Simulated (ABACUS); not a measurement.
# HgSe: 7 runs along one coordinate

System: HgSe (F-43m, 2 atoms in the cell).
Method: Kohn-Sham DFT of a periodic cell, PBEsol, PseudoDojo NC SR 0.4.1 PBEsol standard, no spin polarisation (ABACUS 3.10.1).

The 7 runs differ only in the geometry, by an even scaling of the cell at fixed fractional positions. The structure derives from an entry of the Crystallography Open Database.

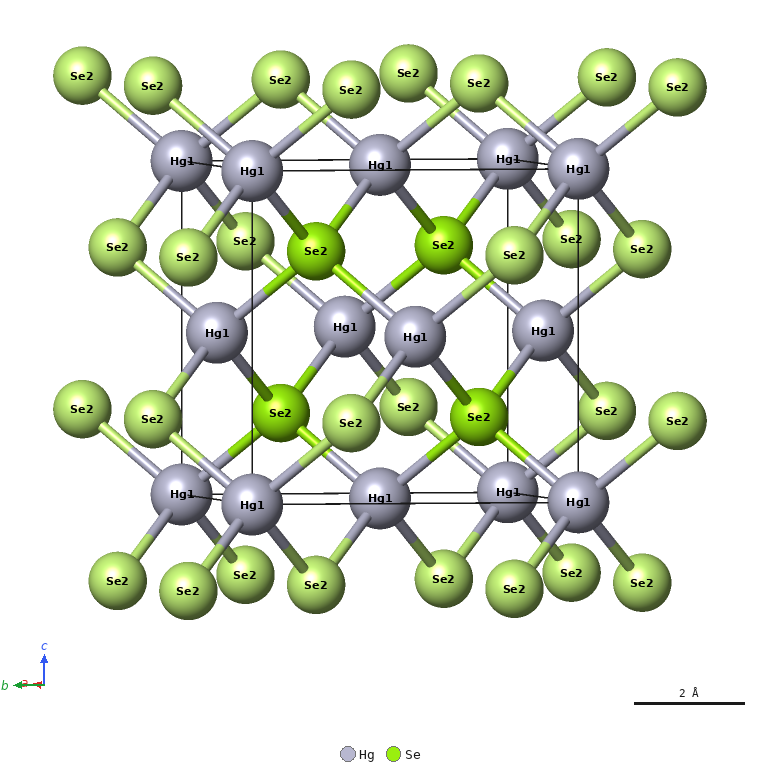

Figure 1. The structure of run 4 (ball-and-stick view of the cell 4 times as large as that of the calculation, set on its symmetry axes, seen at an oblique angle; neighbours outside the cell are drawn fainter; atoms are numbered from 1 in the order of the input). An atom can appear more than once, as a periodic image.

### Input file of run 4
```
INPUT_PARAMETERS
suffix              HgSe
calculation         scf
basis_type          pw
pseudo_dir          ./
symmetry            1
dft_functional      pbesol
ecutwfc             87
pseudo_rcut         7
nspin               1
nbands              22
ks_solver           dav
smearing_method     fd
smearing_sigma      0.00367493
scf_thr             1e-08
scf_nmax            100
mixing_type         broyden
mixing_beta         0.7
cal_force           1
cal_stress          1
kpar                4
```

### File STRU of run 4
```
ATOMIC_SPECIES
Hg 200.5920 Hg.upf
Se 78.9710 Se.upf

LATTICE_CONSTANT
1.8897261246

LATTICE_VECTORS
0.0000000000 3.0390000000 3.0390000000
3.0390000000 0.0000000000 3.0390000000
3.0390000000 3.0390000000 0.0000000000

ATOMIC_POSITIONS
Direct

Hg
0.0
1
0.0000000000 0.0000000000 0.0000000000 1 1 1

Se
0.0
1
0.7500000000 0.7500000000 0.7500000000 1 1 1
```

### File KPT of run 4
```
K_POINTS
0
Gamma
8 8 8 0 0 0
```

Command:
```bash
OMP_NUM_THREADS=1 mpirun -np 4 abacus > log
```

Run 5 differs from it as follows:
```diff
-0.0000000000 3.0390000000 3.0390000000
-3.0390000000 0.0000000000 3.0390000000
-3.0390000000 3.0390000000 0.0000000000
+0.0000000000 3.0591264144 3.0591264144
+3.0591264144 0.0000000000 3.0591264144
+3.0591264144 3.0591264144 0.0000000000
```

### Results, with one run withheld

```tsv
run	volume per atom (Å³)	free energy per atom, from the lowest run given (meV)	pressure (GPa)
1	26.383	38.38	5.66
2	26.944	21.35	4.08
3	27.505	9.55	2.67
4	28.067	2.39	1.42
5	28.628	?	?
6	29.189	0.00	−0.67
7	29.751	3.90	−1.55
```

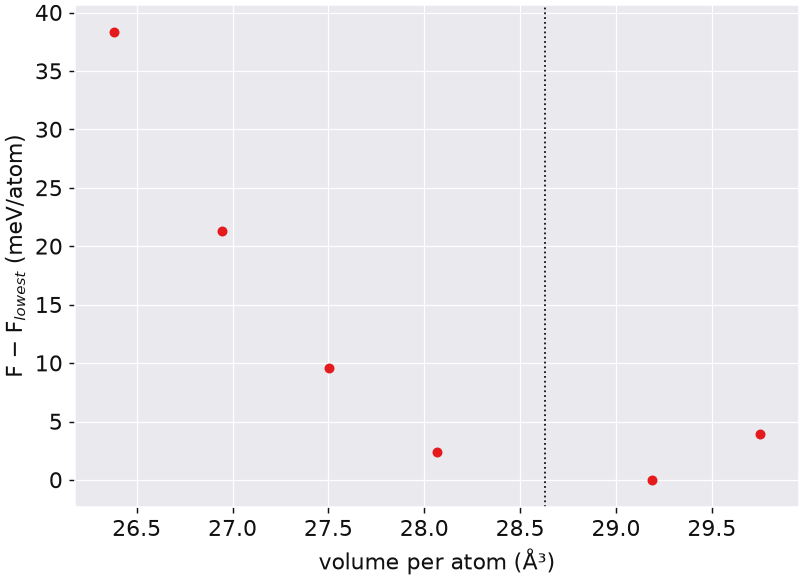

Figure 2. Free energy per atom of the runs given; the dotted line marks run 5.

Fit the runs given and predict run 5.

A cubic polynomial in V^(−2/3) (the Birch–Murnaghan form), fitted to the 6 runs given, misses them by under 0.01 meV per atom. With x = V^(−2/3) − 0.10863 Å⁻², it reads F = 3.7311 + 4139.9 x + 9.5395e+05 x² + 4.7212e+06 x³ (meV per atom). At run 5 it gives −0.64 meV per atom, and the run itself gives −0.64. The slope of the fit gives a pressure −dF/dV of 0.32 GPa there, and the run prints 0.31 GPa. The fit has its minimum at 28.803 Å³ per atom, where V d²F/dV² gives 51.7 GPa: the bulk modulus at this level, since symmetry fixes the shape and the positions.

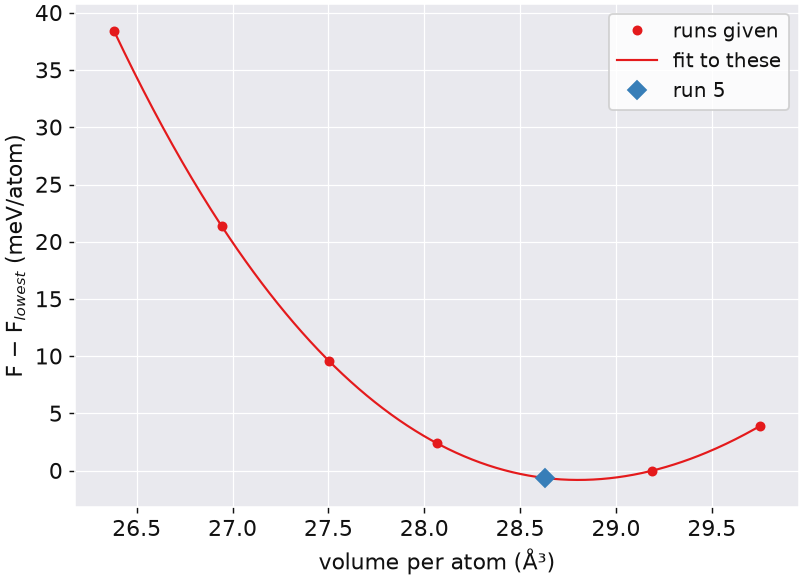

Figure 3. The fit and the withheld run.

### Some lines of the output (run 5)
```
[...]
                          Volume (Bohr^3) = 386.384
                             Volume (A^3) = 57.2561
 E_Fermi        0.6295094047         8.5649148481
 E_Fermi        0.6464861303         8.7958950499
 E_Fermi        0.6416528714         8.7301351896
 E_Fermi        0.6406683471         8.7167400492
 E_Fermi        0.6410113546         8.7214069058
 E_Fermi        0.6409973324         8.7212161239
 E_KS(sigma->0) -575.3535805882      -7828.0870607024
 E_Fermi        0.6410022786         8.7212834205
 final etot is -7828.0873679 eV
 EFERMI = 8.7212834205 eV
 TOTAL-PRESSURE: 3.132732 KBAR
 !FINAL_ETOT_IS -7828.0873679266123872 eV
```

Notes: Spin–orbit coupling is left out, which matters for Hg.

Timing: 7 timed runs behind this (PBEsol equation of state; inputs of 2 atoms) needed 5.7 to 7 s of wall time each (median 6.4 s), on 4 MPI ranks of AMD EPYC 9R45 (Zen 5). The hosts were shared with other jobs, which can slow a run.
